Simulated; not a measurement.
Geometry relaxation of Ni$_{3}$Si (part 2 of 2)

The same run, continued: Ni$_{3}$Si (8 atoms in the cell); DFT PBE, scalar-relativistic, plane waves, PAW, no spin polarisation; cutoff 420 eV, 6×6×4 k-mesh, Gaussian smearing of 0.2 eV. The structure comes from a database or a generator, so it may or may not be a known phase.

Geometry of the input (Å; fractional positions):
```
0.0330  3.5074  0.0018
0.0847  0.0018  3.4583
7.0782  0.0661  0.1694
Si -0.0165  0.0380  0.0092
Si 0.0400  -0.0133  0.5024
Ni 0.5366  0.5188  0.5144
Ni 0.4627  0.4906  -0.0159
Ni -0.0189  0.4926  0.2385
Ni 0.9822  0.4767  0.7505
Ni 0.4836  0.9827  0.2625
Ni 0.5302  1.0139  0.7384
```

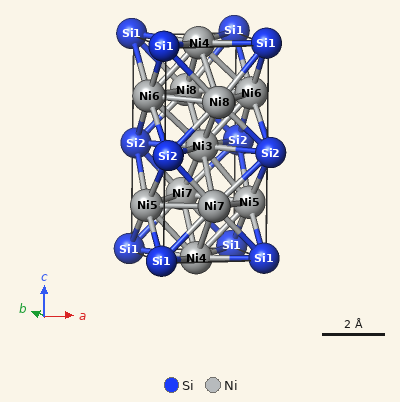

**Figure 1.** The geometry at step 2 of the log (ball-and-stick view of the cell of the calculation, seen at an oblique angle; atoms are numbered from 1 in the order of the input).

The program's output, continued
```
relax step   4: F+E_penalty+E_count = -36313.63512017 eV  Δ(F+E_penalty+E_count) = -2.750e-4 eV  max|allowed force component| = 5.332e-4 eV/Å  Δτ_max = 0.0036 Å  P = +0.096 GPa  Ω = 86.208 Å³  energy of the carried Pulay correction = -1.511e-4 eV  (6 SCF iters, dr2 threshold 3.12e-7 eV, accepted)
Initial wavefunctions: pseudopotential atomic-orbital guess (no wavefunctions were taken with the density)
iter 1 solved again at ethr=2.91e-7 eV; its pass at ethr=3.10e-3 eV (dr2=3.37e-4 eV) is discarded
SCF iter   1: F=—  HF=-36313.634572 eV  |F-HF|=—  |Δ(HF+E_count)|=         —  Δρ=7.10e-4  dr2=9.43e-6  ethr=2.91e-7  ⟨swp⟩=3.0  Hψ=31932  notcnv=0
SCF iter   2: F=—  HF=-36313.635020 eV  |F-HF|=—  |Δ(HF+E_count)|=   4.48e-4  Δρ=3.63e-4  dr2=2.81e-6  ethr=8.13e-9  ⟨swp⟩=1.2  Hψ=5412  notcnv=0
SCF iter   3: F=—  HF=-36313.635223 eV  |F-HF|=—  |Δ(HF+E_count)|=   2.02e-4  Δρ=1.71e-5  dr2=9.52e-8  ethr=2.42e-9  ⟨swp⟩=1.0  Hψ=5323  notcnv=0
SCF iter   4: F=—  HF=-36313.635223 eV  |F-HF|=—  |Δ(HF+E_count)|=   7.54e-8  Δρ=1.89e-6  dr2=1.50e-9  ethr=8.21e-11  ⟨swp⟩=2.1  Hψ=9707  notcnv=0
iter 5 did not close the SCF: its close was put off for the readings that it lacked (scf_convergence_deferred on its scf_iter line)
SCF iter   5: F=-36313.635223 eV  HF=-36313.635223 eV  |F-HF|=2.98e-10  |Δ(HF+E_count)|=   2.01e-9  Δρ=1.38e-6  dr2=9.76e-10  ethr=1.29e-12  ⟨swp⟩=2.0  Hψ=8790  notcnv=0
SCF iter   6: F=-36313.635223 eV  HF=-36313.635223 eV  |F-HF|=9.46e-11  |Δ(HF+E_count)|=  8.44e-10  Δρ=2.67e-7  dr2=8.55e-11  ethr=1.00e-12  ⟨swp⟩=2.1  Hψ=15545  notcnv=0
SCF 5 converged in 6 iterations: F = -36313.635223 eV  dr2 = 8.55e-11
  greatest PAW one-centre occupation: 1.001 electrons in one spin orbital (limit 2), on the Ni atom at site 6 (counted from 0), in its partial waves of l = 1
relax step   5: F+E_penalty+E_count = -36313.63522307 eV  Δ(F+E_penalty+E_count) = -1.029e-4 eV  max|allowed force component| = 5.557e-4 eV/Å  Δτ_max = 0.0000 Å  P = +0.100 GPa  Ω = 86.208 Å³  stress off target by 1.37e-1 GPa  SCF on the basis re-selected at this cell (its energy is not comparable with the rows above)  (6 SCF iters)
basis re-selected at this cell: Δ(F+E_penalty+E_count) = -1.029e-4 eV, ΔP = +0.004 GPa vs the last step (what re-selecting the basis moved, of the pressure what is left beyond the Pulay correction that the steps carried, after the strain that the cell walked since its last selection, with what the two solves' SCF thresholds leave and, on support functions, any second-order correction that the steps lacked; it is no measure of the basis error at this ecutwfc). This SCF's stress stands 1.37e-1 GPa from its target on what of the cell is left free (relax.cell.stress_tol is 2.50e-1 GPa) and its largest allowed force component is 5.56e-4 eV/Å (relax.f_tol is 2.50e-2 eV/Å): within both
SCF converged after 6 iterations
Free energy (F): -36313.635223 eV
Harris-Foulkes:  -36313.635223 eV  (|F-HF|=9.46e-11)
Internal energy: -36313.560378 eV  (E = F + TS)
E sigma→0 (E₀):  -36313.597800 eV
Entropy (-TS):   -0.074845 eV (-9.356 meV/atom)
Fermi energy:    17.554623 eV
--- Per-component energies (eV) ---
  E_band       = -1689.696590
  E_kinetic    = 1791.686089
  E_local      = -23255.040680  (includes V_loc(G=0)·N_el)
  E_nonlocal   = 3863.733141
  E_hartree    = 9916.968754
  E_xc         = -626.345759
  E_vxc        = -759.495775  (∫ρ·V_xc dr)
  E_paw        = -10807.740350  (= ΣΔE_a)
  E_vpaw       = -3164.518746  (= ΣTr[D̂ρ^β])
  E_aug_tail   = 0.003108  (compensation charges beyond the density's cutoff)
  E_ewald      = -17196.824682
  E_smearing   = -0.074845  (= −TS)
  E_closure    = 0.000000  (closes the sum)
  Σ components = -36313.635223   (vs F -36313.635223, Δ=0.00e0)
--- Forces (eV/Å), atoms counted from 1 ---
  atom   1  Si     0.00013955    -0.00014779    -0.00020573
  atom   2  Si     0.00055574    -0.00046224    -0.00003232
  atom   3  Ni    -0.00042663    -0.00010177    -0.00005122
  atom   4  Ni    -0.00017071     0.00026739    -0.00000518
  atom   5  Ni     0.00009579     0.00021810     0.00018208
  atom   6  Ni    -0.00007023     0.00034403     0.00012928
  atom   7  Ni    -0.00006768     0.00006738     0.00019347
  atom   8  Ni    -0.00005573    -0.00018522    -0.00021043
  max |Σ_I F_I| component: 1.19e-7 eV/Å
--- Stress (GPa, compression-positive) ---
        0.072489       0.003540      -0.007592
        0.003540       0.091142       0.003997
       -0.007592       0.003997       0.135692
  P = ⅓ Tr σ = 0.0998 GPa (0.998 kbar)
--- Band table (eV; the first three rows and the last of 76) ---
  k-point 0: bands = ["-85.6792", "-85.6683", "-85.6529", "-85.6445", "-85.6444", "-85.6421", "-46.1513", "-46.1506", "-46.1505", "-46.1252", "-46.1248", "-46.1213", "-46.1051", "-46.1050", "-46.0972", "-46.0955", "-46.0935", "-46.0933", "-45.9637", "-45.9498", "-45.9494", "-45.9357", "-45.9353", "-45.9296", "5.5198", "7.5778", "9.7159", "12.5777", "13.4206", "13.4211", "13.5918", "13.7201", "13.7217", "13.9443", "13.9447", "13.9450", "14.4144", "14.6044", "15.3026", "15.3035", "15.4499", "15.5516", "15.9552", "15.9555", "15.9566", "16.1891", "16.1896", "16.2049", "16.3586", "16.5651", "16.5667", "16.5721", "16.8822", "16.8845", "16.9500", "17.2192", "17.5437", "17.5437", "17.5449", "17.5450", "21.0955", "21.0990", "22.3007", "22.6424", "22.7210", "22.7258", "23.4715", "23.8001", "23.8038", "25.1096"]
  k-point 1: bands = ["-85.6780", "-85.6707", "-85.6506", "-85.6445", "-85.6444", "-85.6432", "-46.1478", "-46.1477", "-46.1475", "-46.1306", "-46.1303", "-46.1265", "-46.1018", "-46.1017", "-46.0969", "-46.0957", "-46.0944", "-46.0942", "-45.9579", "-45.9476", "-45.9472", "-45.9377", "-45.9373", "-45.9340", "5.7025", "7.0195", "10.5003", "12.5857", "13.1705", "13.4329", "13.5505", "13.7658", "13.7672", "13.9272", "13.9277", "13.9972", "14.3206", "14.3576", "15.2805", "15.2811", "15.5438", "15.5490", "15.6387", "15.6389", "15.8974", "16.0941", "16.3182", "16.3183", "16.3639", "16.5512", "16.7064", "16.7090", "16.8719", "16.8849", "16.9465", "17.1436", "17.5439", "17.5448", "17.8902", "17.8924", "20.1363", "20.1397", "22.6305", "22.6956", "23.5326", "23.7655", "23.8695", "23.8742", "24.4136", "25.3146"]
  k-point 2: bands = ["-85.6749", "-85.6748", "-85.6464", "-85.6464", "-85.6445", "-85.6444", "-46.1402", "-46.1401", "-46.1400", "-46.1400", "-46.1377", "-46.1376", "-46.0972", "-46.0972", "-46.0971", "-46.0970", "-46.0963", "-46.0963", "-45.9453", "-45.9453", "-45.9425", "-45.9425", "-45.9422", "-45.9421", "6.2324", "6.2325", "11.8347", "11.8347", "13.1312", "13.1313", "13.8612", "13.8612", "13.8622", "13.8623", "13.9046", "13.9046", "14.1409", "14.1410", "15.3448", "15.3448", "15.3452", "15.3452", "15.6447", "15.6447", "15.7412", "15.7413", "16.5706", "16.5707", "16.5716", "16.5716", "16.6613", "16.6613", "16.8403", "16.8404", "16.9714", "16.9715", "17.5443", "17.5444", "18.8694", "18.8695", "18.8725", "18.8726", "22.7640", "22.7641", "23.6609", "23.6610", "25.5927", "25.5929", "25.6811", "25.6811"]
  k-point 75: bands = ["-85.6566", "-85.6566", "-85.6561", "-85.6560", "-85.6528", "-85.6528", "-46.1744", "-46.1744", "-46.1549", "-46.1549", "-46.1547", "-46.1547", "-46.0757", "-46.0757", "-46.0600", "-46.0600", "-46.0596", "-46.0596", "-46.0399", "-46.0398", "-45.9237", "-45.9237", "-45.9041", "-45.9041", "9.1962", "9.1962", "11.9665", "11.9666", "11.9673", "11.9674", "13.4334", "13.4334", "13.5864", "13.5864", "14.4672", "14.4672", "14.4681", "14.4681", "15.3099", "15.3099", "15.3110", "15.3110", "15.3706", "15.3706", "15.5396", "15.5396", "16.2643", "16.2644", "16.2651", "16.2651", "16.3337", "16.3338", "16.4251", "16.4252", "16.4318", "16.4318", "17.0208", "17.0209", "17.7300", "17.7300", "17.7303", "17.7304", "19.9686", "19.9686", "22.5552", "22.5552", "22.5569", "22.5569", "23.8931", "23.8932"]
--- Relaxed structure (4 steps of the walk, 4 accepted, 1 SCFs on fresh bases) ---
  F+E_penalty+E_count = -36313.63522307 eV   max|allowed force component| = 5.557e-4 eV/Å   (the final SCF, on the basis selected at the relaxed cell)
  cell:  # Å, volume = 86.2084 Å³
    - [-4.554950825977109e-5, 3.5064572153021083, -5.357076236560485e-5]
    - [0.00011661906296396574, -5.452145239554277e-5, 3.505484660276956]
    - [7.013467151836829, -9.980313599265299e-5, 0.000176536657238463]
  atoms:
    - { symbol: Si, position: [4.284502530612814e-6, 9.082250907370285e-6, -5.387845867255162e-6] }
    - { symbol: Si, position: [2.5621792742668822e-5, 8.816748421769456e-7, 0.49998851509282966] }
    - { symbol: Ni, position: [0.5000043380554636, 0.5000012547288964, 0.5000067263222694] }
    - { symbol: Ni, position: [0.4999853126668638, 0.5000019094495705, 3.866247065465353e-6] }
    - { symbol: Ni, position: [-1.0633277265282397e-5, 0.4999888644721086, 0.24999958658246127] }
    - { symbol: Ni, position: [0.9999914124981512, 0.500001363010624, 0.7500022302871423] }
    - { symbol: Ni, position: [0.4999949019687041, 0.9999911263198203, 0.250002529931023] }
    - { symbol: Ni, position: [0.5000047617928083, 1.0000055179932306, 0.7500019333830763] }
```

Trajectory as extended XYZ (Å, eV, eV/Å), 5 frames, from step=1 to step=5
```
8
Lattice="0.0330 3.5074 0.0018 0.0847 0.0018 3.4583 7.0782 0.0661 0.1694" Properties=species:S:1:pos:R:3:forces:R:3 step=1 energy=-36312.82727 pressure_GPa=6.45
Si    0.0680   -0.0570    0.1329   -0.1814  -0.0368  -1.1258
Si    3.5562    0.1735    0.0392    0.1004  -0.5793   0.4087
Ni    3.7029    1.9170    1.8821   -1.5442  -0.8401  -0.4614
Ni   -0.0559    1.6228    1.6948    1.0836   0.6263   0.5233
Ni    1.7294   -0.0496    1.7440    0.5491   0.1065   0.1554
Ni    5.3848    3.4956    1.7774    0.0436   1.6972   1.1081
Ni    1.9574    1.7152    3.4439   -0.8978   0.2473   0.7794
Ni    5.3297    1.9102    3.6324    0.8467  -1.2212  -1.3877
8
Lattice="0.0209 3.5091 -0.0017 0.0534 -0.0017 3.4763 7.0484 0.0418 0.1070" Properties=species:S:1:pos:R:3:forces:R:3 step=2 energy=-36313.24390 pressure_GPa=3.44
Si    0.0582   -0.0350    0.1116   -0.2695  -0.0351  -0.8970
Si    3.5335    0.1251    0.0110    0.0856  -0.4438   0.3204
Ni    3.6221    1.8643    1.8361   -0.9310  -0.5846  -0.4358
Ni   -0.0311    1.6598    1.7092    0.6141   0.4800   0.4437
Ni    1.7239   -0.0430    1.7513    0.4884   0.1118   0.1563
Ni    5.3368    3.5020    1.7519   -0.0200   1.0092   0.7490
Ni    1.8912    1.7129    3.4733   -0.5925   0.2451   0.4310
Ni    5.2873    1.8599    3.5766    0.6249  -0.7825  -0.7676
8
Lattice="-0.0005 3.5079 -0.0002 0.0025 -0.0002 3.5062 7.0174 -0.0010 0.0051" Properties=species:S:1:pos:R:3:forces:R:3 step=3 energy=-36313.63485 pressure_GPa=-0.15
Si   -0.0010    0.0000    0.0018    0.0066  -0.0047  -0.0116
Si    3.5075    0.0030    0.0022    0.0076  -0.0161   0.0028
Ni    3.5111    1.7550    1.7563   -0.0145  -0.0112  -0.0086
Ni    0.0008    1.7509    1.7532    0.0085   0.0175   0.0009
Ni    1.7545   -0.0023    1.7534    0.0097   0.0133   0.0045
Ni    5.2648    3.5067    1.7561   -0.0083   0.0041   0.0081
Ni    1.7575    1.7524    3.5065   -0.0058   0.0018   0.0078
Ni    5.2657    1.7539    3.5101   -0.0038  -0.0046  -0.0040
8
Lattice="-0.0000 3.5065 -0.0001 0.0001 -0.0001 3.5055 7.0135 -0.0001 0.0002" Properties=species:S:1:pos:R:3:forces:R:3 step=4 energy=-36313.63512 pressure_GPa=0.10
Si    0.0000    0.0000    0.0000    0.0002  -0.0001  -0.0002
Si    3.5067    0.0000    0.0001    0.0005  -0.0005   0.0000
Ni    3.5068    1.7532    1.7528   -0.0005  -0.0001   0.0000
Ni    0.0001    1.7531    1.7527   -0.0001   0.0003   0.0000
Ni    1.7534   -0.0001    1.7527    0.0001   0.0002   0.0002
Ni    5.2601    3.5063    1.7528   -0.0001   0.0003   0.0001
Ni    1.7535    1.7531    3.5055    0.0000   0.0001   0.0002
Ni    5.2602    1.7531    3.5056   -0.0001  -0.0002  -0.0002
8
Lattice="-0.0000 3.5065 -0.0001 0.0001 -0.0001 3.5055 7.0135 -0.0001 0.0002" Properties=species:S:1:pos:R:3:forces:R:3 step=5 energy=-36313.63522 pressure_GPa=0.10
Si    0.0000    0.0000    0.0000    0.0001  -0.0001  -0.0002
Si    3.5067    0.0000    0.0001    0.0006  -0.0005   0.0000
Ni    3.5068    1.7532    1.7528   -0.0004  -0.0001  -0.0001
Ni    0.0001    1.7531    1.7527   -0.0002   0.0003   0.0000
Ni    1.7534   -0.0001    1.7527    0.0001   0.0002   0.0002
Ni    5.2601    3.5063    1.7528   -0.0001   0.0003   0.0001
Ni    1.7535    1.7531    3.5055   -0.0001   0.0001   0.0002
Ni    5.2602    1.7531    3.5056   -0.0001  -0.0002  -0.0002
```

Key numbers

```tsv
quantity	value
outcome	converged
space group (tolerance 0.01 Å)	P1 (1) → Pm-3m (221)
electrons treated	116
free energy	−36313.6352 eV
Fermi energy	17.555 eV
gap on the k-point mesh	none (metallic)
pressure	0.10 GPa
final volume	86.21 Å³
largest force (length of the vector) at the end	0.001 eV/Å
final cell	a = 3.506 Å, b = 3.505 Å, c = 7.013 Å, α = 90.00°, β = 90.00°, γ = 90.00°
hardware	1 thread of Intel Xeon @ 2.50GHz (Skylake/Cascade Lake), 189 GiB of memory available, shared host
wall time	6.9 min
peak memory	0.62 GiB
```

Notes

The run has no spin polarisation, so a magnetic state may lie lower.
